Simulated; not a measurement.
System: Eu2O3, space group P-3m1 (No. 164), 5 atoms in the cell.

```xyz
5
Lattice="3.7883 0.0000 0.0000 -1.8941 3.2808 0.0000 0.0000 0.0000 5.8208" Properties=species:S:1:pos:R:3 pbc="T T T"
Eu    0.0000    2.1872    1.4112
Eu    1.8941    1.0936    4.4096
O     0.0000    2.1872    3.7900
O     1.8941    1.0936    2.0309
O     0.0000    0.0000    0.0000
```

Level of theory: PBEsol, all-electron LAPW, collinear spin, ferromagnetic start, no spin-orbit coupling, 8×8×5 k mesh, Fermi-Dirac smearing of 0.05 eV.

Predict the main features of the band structure. The path is Γ–M–K–Γ–A–L–H–A.

A half-metal: spin-up bands cross the Fermi level, while the spin-down bands leave a gap of 4.48 eV along the path around it. The cell's moment is 12.0 μB, a whole number as a half-metal requires. At K the nearest levels lie 0.05 eV below and 0.15 eV above the Fermi level. 13 bands within 1.5 eV of the Fermi level are narrower than 0.3 eV along the path; they lie between −0.6 and 0.4 eV and signal localised states.

The run ends ferromagnetic, with 12.00 μB a cell. An open f shell can end in a state above the lowest. Without U or exact exchange the open f shell lies at the Fermi level, which spoils levels, moments and volumes. Spin-orbit coupling is left out, which matters for Eu. The cell is at −5 GPa in this functional. Most measured crystals of this composition in the Crystallography Open Database have another space group (No. 206). Bands are joined in order of energy, so crossings between the computed points show as kinks or gaps.

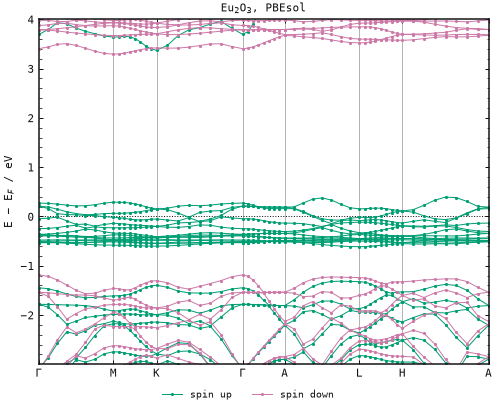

Band structure. Energies are counted from the Fermi level. The path runs straight from each named point to the next.

Time and hardware: the PBEsol band structure behind this (5 atoms in its input) took 5.4 min on 4 threads of Intel Xeon at 2.5 GHz (Skylake/Cascade Lake), with a peak memory of 1 GiB. Command: `dft run input.yaml --threads 4 --pin off --max-ram 14336MiB --backend cpu --events-out ev --progress --plain --runs-dir out`. The host was shared, and the program was a development build.
